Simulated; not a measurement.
```
Ni O
1.0
     5.08115    0.00000    0.00180
     0.00000    8.56704    0.00000
    -1.77961    0.00000    4.67588
Ni O
10 12
Direct
  0.00000 0.00000 0.00000
  0.50000 0.50000 0.00000
  0.00000 0.33976 0.00000
  0.50000 0.83976 0.00000
  0.00000 0.17079 0.50000
  0.50000 0.67079 0.50000
  0.00000 0.82921 0.50000
  0.50000 0.32921 0.50000
  0.00000 0.66024 0.00000
  0.50000 0.16024 0.00000
  0.28438 0.31680 0.75895
  0.78438 0.81680 0.75895
  0.24510 0.00000 0.78561
  0.74510 0.50000 0.78561
  0.28438 0.68320 0.75895
  0.78438 0.18320 0.75895
  0.21562 0.18320 0.24105
  0.71562 0.68320 0.24105
  0.25490 0.50000 0.21439
  0.75490 0.00000 0.21439
  0.21562 0.81680 0.24105
  0.71562 0.31680 0.24105
```

Space group C2/m; a cell that goes back to a database of computed crystals (as listed there, or changed since), not necessarily the ambient phase; spin-polarised.

The calculation used an electronic-structure code, DFT PBEsol, scalar-relativistic, plane waves, PAW.

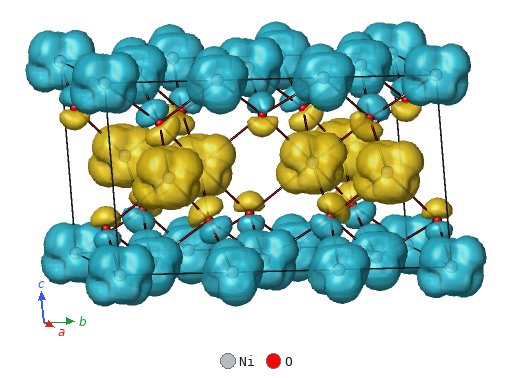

Ni₅O₆. Isosurfaces of the magnetisation density (up minus down) at +0.04 (yellow) and −0.04 e/Å³ (cyan), seen slightly off an axis. Sticks mark near contacts.

In a PAW calculation such maps are meaningful between the atoms, not at the nuclei.

> Describe the spin distribution.

The largest spin moments sit on Ni: +1.1 μB (×4), −0.6 μB (×4) and −1.0 μB (×2) in one cell of 22 atoms: ferrimagnetic (opposed moments on unlike sites) in this solution. The cell of the calculation (11 atoms) carries 0.0 μB of net spin moment.

Cost: the PBEsol cell relaxation behind this (11 atoms in its input) took 26 min of wall time on 2 threads of Arm Neoverse V1, with a peak memory of 1.7 GiB. The command was `dft run input.yaml --threads 2 --pin off --max-ram 5120MiB --backend cpu --events-out ev --progress --plain --runs-dir out`. The host was shared, and the program was a development build.
